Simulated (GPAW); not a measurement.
# Al2O3 (P-3m1) in GPAW: further runs

The runs below take Al2O3 through relaxation of cell and atoms, with PBE.

Everything below comes from runs of GPAW 26.7.0. Logs are shortened: lines on timing, memory, paths and dates and some standing lists are left out, and cuts for length are marked. The log counts tension as positive stress, the text compression.

### Step 1. The crystal as given

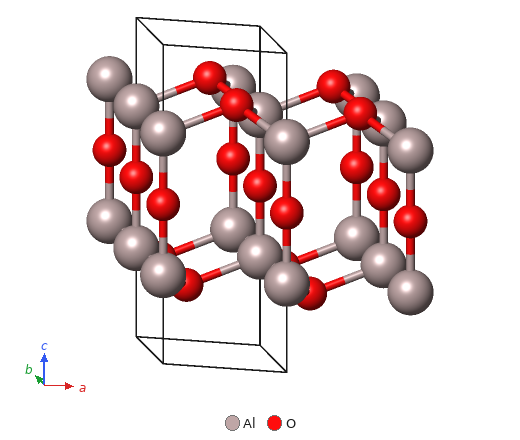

The structure, seen slightly off an axis (aluminium light grey, oxygen red).

Measurements of this composition are mostly on another form, of space group No. 167.

### Step 2. Relaxation of cell and atoms, PBE, target pressure 10 GPa, at which the enthalpy is minimised

File run.py:

```python
from ase.filters import FrechetCellFilter
from ase.io import read, write
from ase.optimize import BFGS
from ase.units import GPa
from gpaw import GPAW, PW

atoms = read('POSCAR')

calc = GPAW(mode=PW(800),
            xc='PBE',
            kpts={'size': (7, 7, 3), 'gamma': True},
            occupations={'name': 'fermi-dirac', 'width': 0.05},
            nbands=24,
            convergence={'density': 1e-05, 'forces': 0.0001},
            maxiter=150,
            txt='gpaw.txt')
atoms.calc = calc
opt = BFGS(FrechetCellFilter(atoms, scalar_pressure=10 * GPa), trajectory='relax.traj', logfile='-')
done = opt.run(fmax=0.02, steps=60)
calc.write('gs.gpw')
write('result.traj', atoms)
print('Converged:', done)
print('Cell:', atoms.cell.cellpar().round(4))
print('Volume:', round(atoms.get_volume(), 4))
print(atoms.get_scaled_positions().round(5))
```

File POSCAR:

```
Al2O3
1.0
    3.0174825440      0.0000000000      0.0000000000
   -1.5087412720      2.6132165386      0.0000000000
    0.0000000000      0.0000000000      7.5746360022
Al O
2 3
Direct
    0.0000000000      0.0000000000      0.7220490000
    0.0000000000      0.0000000000      0.2779510000
    0.0000000000      0.0000000000      0.5000000000
    0.6666666667      0.3333333333      0.8005460000
    0.3333333333      0.6666666667      0.1994540000
```

Potentials or basis: GPAW PAW data sets (gpaw-data 1.2.1), pw.

Launch:

```console
$ OMP_NUM_THREADS=1 python run.py
```

gpaw.txt:

```text
__  _  _
 | _ |_)|_||  |
 |__||  | ||/\| - 26.7.0

Input parameters:
  mode=PW(ecut=800.0),
  convergence={'density': 1e-05, 'forces': 0.0001},
  kpts=MonkhorstPack(size=(7, 7, 3), gamma=True),
  maxiter=150,
  nbands=24,
  occupations=Occupations(name='fermi-dirac', width=0.05),
  xc=XC(name='PBE')

Diagonalizing LCAO Hamiltonian
Converting LCAO to pw mode

            O
       Al

       O

       AlO

Atoms  # Å, Bohr magnetons
|   | symbol |         x |        y |        z |    initial magnetic moments |
|---|--------|-----------|----------|----------|-----------------------------|
| 0 |     Al |  0.000000 | 0.000000 | 5.469258 | ( 0.0000,  0.0000,  0.0000) |
| 1 |     Al |  0.000000 | 0.000000 | 2.105378 | ( 0.0000,  0.0000,  0.0000) |
| 2 |      O |  0.000000 | 0.000000 | 3.787318 | ( 0.0000,  0.0000,  0.0000) |
| 3 |      O |  1.508741 | 0.871072 | 6.063845 | ( 0.0000,  0.0000,  0.0000) |
| 4 |      O | -0.000000 | 1.742144 | 1.510791 | ( 0.0000,  0.0000,  0.0000) |

Unit cell  # Å
| periodic |         x |        y |        z |  lengths |     angles |
|----------|-----------|----------|----------|----------|------------|
|      yes |  3.017483 | 0.000000 | 0.000000 | 3.017483 |  90.000000 |
|      yes | -1.508741 | 2.613217 | 0.000000 | 3.017483 |  90.000000 |
|      yes |  0.000000 | 0.000000 | 7.574636 | 7.574636 | 120.000000 |

Number of symmetries: 12
Symmetry operations  # r_c * U_cc + t_c -> r_c
|    | kind |            matrix            |
|----|------|------------------------------|
|  0 |  σ   |  1, 1, 0,  0,-1, 0,  0, 0, 1 |
|  1 |  S6  |  1, 1, 0, -1, 0, 0,  0, 0,-1 |
|  2 |  E   |  1, 0, 0,  0, 1, 0,  0, 0, 1 |
|  3 |  C2  |  1, 0, 0, -1,-1, 0,  0, 0,-1 |
|  4 |  C2  |  0, 1, 0,  1, 0, 0,  0, 0,-1 |
|  5 |  C3  |  0, 1, 0, -1,-1, 0,  0, 0, 1 |
|  6 |  S6  |  0,-1, 0,  1, 1, 0,  0, 0,-1 |
|  7 |  σ   |  0,-1, 0, -1, 0, 0,  0, 0, 1 |
|  8 |  σ   | -1, 0, 0,  1, 1, 0,  0, 0, 1 |
[... 136 lines left out ...]
SCF iterations
|iter     | |      energy | eigst |  dens |force |
|---------|-|-------------|-------|-------|------|
|iter:   1| |  -41.394233 | -0.11 |       |      |
|iter:   2| |  -40.121858 | -1.91 | -0.66 |      |
|iter:   3| |  -36.548497 | -0.87 | -0.71 |      |
|iter:   4| |  -36.582538 | -2.87 | -1.27 |      |
|iter:   5| |  -36.608803 | -3.18 | -1.55 |      |
|iter:   6| |  -36.606464 | -3.81 | -2.23 |      |
|iter:   7| |  -36.606588c| -5.38 | -2.78 |      |
|iter:   8| |  -36.606620c| -6.23 | -3.16 |      |
|iter:   9| |  -36.606621c| -7.62c| -3.98 |      |
|iter:  10| |  -36.606621c| -7.42c| -4.58 |      |
|iter:  11| |  -36.606621c| -8.32c| -5.25c|      |
|iter:  12| |  -36.606621c| -9.52c| -5.95c|-3.70 |
|iter:  13| |  -36.606621c|-10.60c| -6.61c|-4.74c|

Converged in 13 steps
Energy contributions relative to reference atoms: (reference = -19329.403433)

Energy contributions:
  Kinetic:          41.567215
  Coulomb:         -39.179910
  Zero:              0.687448
  External:          0.000000
  Xc:              -39.681374
  Entropy:          -0.000000
  Spinorbit:         0.000000
  ----------------------------
  Free energy:     -36.606621
  Extrapolated:    -36.606621
[... 224 lines left out ...]
SCF iterations
|iter     | |      energy | eigst |  dens |force |
|---------|-|-------------|-------|-------|------|
|iter:   1| |  -36.606286 | -2.46 |       |      |
|iter:   2| |  -36.605095 | -5.05 | -2.24 |      |
|iter:   3| |  -36.602471c| -3.65 | -2.30 |      |
|iter:   4| |  -36.602714c| -6.02 | -3.10 |      |
|iter:   5| |  -36.602809c| -6.61 | -3.40 |      |
|iter:   6| |  -36.602816c| -7.20 | -3.95 |      |
|iter:   7| |  -36.602816c| -8.30c| -4.41 |      |
|iter:   8| |  -36.602817c| -8.06c| -4.95 |      |
|iter:   9| |  -36.602817c| -9.06c| -5.87c|      |
|iter:  10| |  -36.602817c| -9.94c| -6.37c|-4.11c|

Converged in 10 steps
Energy contributions relative to reference atoms: (reference = -19329.403433)

Energy contributions:
  Kinetic:          42.750998
  Coulomb:         -40.124058
  Zero:              0.686489
  External:          0.000000
  Xc:              -39.916246
  Entropy:          -0.000000
  Spinorbit:         0.000000
  ----------------------------
  Free energy:     -36.602817
  Extrapolated:    -36.602817
[... 224 lines left out ...]
SCF iterations
|iter     | |      energy | eigst |  dens |force |
|---------|-|-------------|-------|-------|------|
|iter:   1| |  -37.153673 | -0.32 |       |      |
|iter:   2| |  -36.986927 | -3.05 | -1.22 |      |
|iter:   3| |  -36.493683 | -1.66 | -1.28 |      |
|iter:   4| |  -36.492022 | -3.41 | -2.14 |      |
|iter:   5| |  -36.492697c| -4.48 | -2.52 |      |
|iter:   6| |  -36.492868c| -4.93 | -2.85 |      |
|iter:   7| |  -36.492909c| -6.22 | -3.34 |      |
|iter:   8| |  -36.492913c| -7.10 | -3.97 |      |
|iter:   9| |  -36.492913c| -7.97c| -4.76 |      |
|iter:  10| |  -36.492913c| -8.44c| -5.23c|      |
|iter:  11| |  -36.492913c| -9.43c| -6.21c|-4.20c|

[... 71 lines left out ...]
|  5 |  C3  |  0, 1, 0, -1,-1, 0,  0, 0, 1 |
|  6 |  S6  |  0,-1, 0,  1, 1, 0,  0, 0,-1 |
|  7 |  σ   |  0,-1, 0, -1, 0, 0,  0, 0, 1 |
|  8 |  σ   | -1, 0, 0,  1, 1, 0,  0, 0, 1 |
[... 138 lines left out ...]
|---------|-|-------------|-------|-------|------|
|iter:   1| |  -51.782872 | +0.78 |       |      |
|iter:   2| |  -43.773481 | -1.60 | -0.51 |      |
|iter:   3| |  -40.785516 | -1.81 | -0.80 |      |
|iter:   4| |  -37.341789 | -1.20 | -0.95 |      |
|iter:   5| |  -36.484623 | -1.33 | -1.29 |      |
|iter:   6| |  -36.462066 | -3.09 | -1.65 |      |
|iter:   7| |  -36.455633 | -3.55 | -1.89 |      |
|iter:   8| |  -36.452263c| -4.58 | -2.26 |      |
|iter:   9| |  -36.450580c| -5.05 | -2.60 |      |
|iter:  10| |  -36.449657c| -5.23 | -2.74 |      |
|iter:  11| |  -36.449401c| -5.84 | -3.00 |      |
|iter:  12| |  -36.449208c| -5.36 | -3.20 |      |
|iter:  13| |  -36.449208c| -7.39 | -4.53 |      |
|iter:  14| |  -36.449208c| -8.42c| -5.14c|      |
|iter:  15| |  -36.449208c| -9.42c| -5.87c|-3.83 |
|iter:  16| |  -36.449208c|-10.49c| -6.49c|-4.41c|

Converged in 16 steps
Energy contributions relative to reference atoms: (reference = -19329.403433)

Energy contributions:
  Kinetic:          51.968483
  Coulomb:         -47.428060
  Zero:              0.678270
  External:          0.000000
  Xc:              -41.667901
  Entropy:          -0.000000
  Spinorbit:         0.000000
  ----------------------------
  Free energy:     -36.449208
  Extrapolated:    -36.449208
[... 56 lines left out ...]
       Al

Atoms  # Å, Bohr magnetons
|   | symbol |         x |        y |        z |    initial magnetic moments |
|---|--------|-----------|----------|----------|-----------------------------|
| 0 |     Al |  0.000000 | 0.000000 | 5.362222 | ( 0.0000,  0.0000,  0.0000) |
| 1 |     Al |  0.000000 | 0.000000 | 2.004740 | ( 0.0000,  0.0000,  0.0000) |
| 2 |      O | -0.000000 | 0.000000 | 3.683481 | ( 0.0000,  0.0000,  0.0000) |
| 3 |      O |  1.467957 | 0.847525 | 5.996328 | ( 0.0000,  0.0000,  0.0000) |
| 4 |      O | -0.000000 | 1.695051 | 1.370633 | ( 0.0000,  0.0000,  0.0000) |
[... 157 lines left out ...]
SCF iterations
|iter     | |      energy | eigst |  dens |force |
|---------|-|-------------|-------|-------|------|
|iter:   1| |  -36.506241 | -1.55 |       |      |
|iter:   2| |  -36.493577 | -4.45 | -1.88 |      |
|iter:   3| |  -36.448775 | -2.77 | -1.94 |      |
|iter:   4| |  -36.448467 | -4.39 | -2.70 |      |
|iter:   5| |  -36.448455c| -5.77 | -3.16 |      |
|iter:   6| |  -36.448460c| -6.23 | -3.38 |      |
|iter:   7| |  -36.448460c| -7.70c| -4.11 |      |
|iter:   8| |  -36.448460c| -7.56c| -4.63 |      |
|iter:   9| |  -36.448460c| -8.70c| -5.44c|      |
|iter:  10| |  -36.448460c| -9.72c| -5.91c|-3.95 |
|iter:  11| |  -36.448460c|-10.76c| -6.76c|-4.46c|

Converged in 11 steps
Energy contributions relative to reference atoms: (reference = -19329.403433)

Energy contributions:
  Kinetic:          51.745353
  Coulomb:         -47.243148
  Zero:              0.678371
  External:          0.000000
  Xc:              -41.629036
  Entropy:          -0.000000
  Spinorbit:         0.000000
  ----------------------------
  Free energy:     -36.448460
  Extrapolated:    -36.448460
[... 225 lines left out ...]
|---------|-|-------------|-------|-------|------|
|iter:   1| |  -64.424949 | +0.99 |       |      |
|iter:   2| |  -48.472073 | -1.37 | -0.40 |      |
|iter:   3| |  -41.671874 | -1.34 | -0.62 |      |
|iter:   4| |  -37.397154 | -1.07 | -0.87 |      |
|iter:   5| |  -36.441099 | -1.31 | -1.23 |      |
|iter:   6| |  -36.407718 | -2.89 | -1.58 |      |
|iter:   7| |  -36.402779 | -3.36 | -1.86 |      |
|iter:   8| |  -36.401177c| -4.67 | -2.30 |      |
|iter:   9| |  -36.400193c| -4.98 | -2.67 |      |
|iter:  10| |  -36.399743c| -5.47 | -2.88 |      |
|iter:  11| |  -36.399615c| -5.99 | -3.19 |      |
|iter:  12| |  -36.399568c| -6.25 | -3.47 |      |
|iter:  13| |  -36.399563c| -6.98 | -4.04 |      |
|iter:  14| |  -36.399563c| -8.24c| -5.33c|      |
|iter:  15| |  -36.399563c| -9.18c| -5.75c|-3.82 |
|iter:  16| |  -36.399563c|-10.15c| -6.81c|-5.30c|

Converged in 16 steps
Energy contributions relative to reference atoms: (reference = -19329.403433)

Energy contributions:
  Kinetic:          49.874240
  Coulomb:         -45.596788
  Zero:              0.679413
  External:          0.000000
  Xc:              -41.356428
  Entropy:          -0.000000
  Spinorbit:         0.000000
  ----------------------------
  Free energy:     -36.399563
  Extrapolated:    -36.399563
[... 223 lines left out ...]
SCF iterations
|iter     | |      energy | eigst |  dens |force |
|---------|-|-------------|-------|-------|------|
|iter:   1| |  -36.415943 | -1.74 |       |      |
|iter:   2| |  -36.415191 | -4.41 | -2.10 |      |
|iter:   3| |  -36.410085c| -3.84 | -2.12 |      |
|iter:   4| |  -36.409895c| -4.68 | -2.73 |      |
|iter:   5| |  -36.409837c| -5.51 | -3.19 |      |
|iter:   6| |  -36.409837c| -6.79 | -3.58 |      |
|iter:   7| |  -36.409837c| -8.00c| -4.13 |      |
|iter:   8| |  -36.409837c| -7.77c| -4.72 |      |
|iter:   9| |  -36.409837c| -8.41c| -5.12c|      |
|iter:  10| |  -36.409837c| -9.71c| -6.05c|-5.06c|

Converged in 10 steps
Energy contributions relative to reference atoms: (reference = -19329.403433)

Energy contributions:
  Kinetic:          50.091399
  Coulomb:         -45.768938
  Zero:              0.679701
  External:          0.000000
  Xc:              -41.411999
  Entropy:          -0.000000
  Spinorbit:         0.000000
  ----------------------------
  Free energy:     -36.409837
  Extrapolated:    -36.409837
[... 541 lines left out ...]
Forces  # eV/Ang
|        x |        y |        z |
|----------|----------|----------|
| -0.00000 |  0.00000 | -0.00803 |  # Al   0
|  0.00000 | -0.00000 |  0.00803 |  # Al   1
|  0.00000 |  0.00000 |  0.00000 |  # O    2
|  0.00000 | -0.00000 |  0.00407 |  # O    3
| -0.00000 |  0.00000 | -0.00407 |  # O    4

# Writing to gs.gpw (mode='')
```

Run time: 3.2 min. Hardware: 1 thread of Arm Neoverse V2, shared host; peak memory 0.25 GiB.

What came out:

| Property | Result |
| --- | --- |
| Free energy | -36.4061 eV |
| Relaxed volume | 10.65 Å³/atom |
| Relaxed cell | a = 2.964 Å, b = 2.964 Å, c = 6.999 Å, α = 90.00°, β = 90.00°, γ = 120.00° |
| Space group after relaxing (to 0.05 Å) | P-3m1 (No. 164) |
| Energy change on relaxing (the enthalpy is what falls) | +40.1 meV/atom |
| Ionic steps | 10 |
| Pressure after relaxing | 10.0 GPa |
| Largest force after relaxing | 0.008 eV/Å |
| Band gap on the k mesh | 2.56 eV, direct |

Forces in eV/Å, atoms in the order of the input:
```
Al   0.000  0.000 -0.008
Al   0.000  0.000  0.008
O    0.000  0.000  0.000
O    0.000  0.000  0.004
O    0.000  0.000 -0.004
```

Step by step:
```
step  energy change (eV)  largest force (eV/Å)  pressure (GPa)  volume (Å³)
   1              0.0000                0.0507            1.40        59.73
   2              0.0038                0.0777            2.27        59.40
   3              0.1137                0.5096           10.72        56.47
   4              0.1143                0.4572           10.64        56.35
   5              0.1574                0.1440            9.85        55.06
   6              0.1582                0.1039            9.70        54.99
   7              0.2071                0.4028            8.69        53.40
   8              0.1968                0.3075            8.87        53.39
   9              0.1985                0.0441            9.90        53.29
  10              0.2005                0.0080           10.01        53.26
```

Final structure:
```
CELL_PARAMETERS angstrom
2.96423 0.00000 0.00000
-1.48212 2.56710 0.00000
0.00000 0.00000 6.99911
ATOMIC_POSITIONS crystal
Al 0.00000 0.00000 0.73888
Al 0.00000 0.00000 0.26112
O 0.00000 0.00000 0.50000
O 0.66667 0.33333 0.82500
O 0.33333 0.66667 0.17500
```

Levels at points of the mesh, in eV from the valence-band top:
```
           k point  band 9  band 10  band 11  band 12  band 13  band 14  band 15  band 16
(0.00, 0.00, 0.00)   -3.80    -2.16     0.00     0.00     2.56     4.92     7.76    10.88
```

Caveat: the grids may change between steps.

[end of part 1 of 2]
